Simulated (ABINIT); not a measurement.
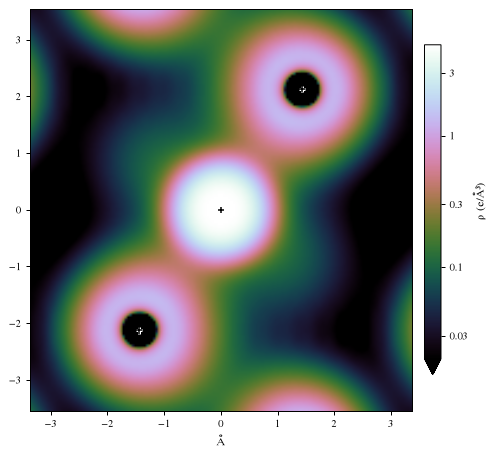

The valence charge density (pseudo) on a plane through atoms (crosses mark nuclei in the plane).

All numbers below come from Kohn-Sham DFT of a periodic cell, PBEsol, JTH PAW PBE v2.0 in ABINIT.

Candidates:
A. Pd, a = 3.89 Å, b = 3.89 Å, c = 3.89 Å, α = 90.00°, β = 90.00°, γ = 90.00°. Space group Fm-3m; computed pressure about −3 GPa in this cell.
B. ZrS2, a = 3.69 Å, b = 3.69 Å, c = 6.04 Å, α = 90.00°, β = 90.00°, γ = 120.00°. Space group P-3m1; a cell that goes back to a database of computed crystals (as listed there, or changed since), not necessarily the ambient phase; computed pressure about −2 GPa in this cell.

Which candidate gave the map?

Candidate B: ZrS2 on the (110) plane of the conventional cell, which holds Zr and S. Zr–S (2.57 Å): ρ is about 0.43 e/Å³ halfway.

Wall time of the runs: PBEsol single point (3 atoms), 21 s on one thread of Intel Xeon Platinum 8488C (Sapphire Rapids); PBEsol band structure, 96 s on one thread of Intel Xeon Platinum 8375C (Ice Lake). This isn't a like-for-like benchmark. The hosts were shared with other jobs.
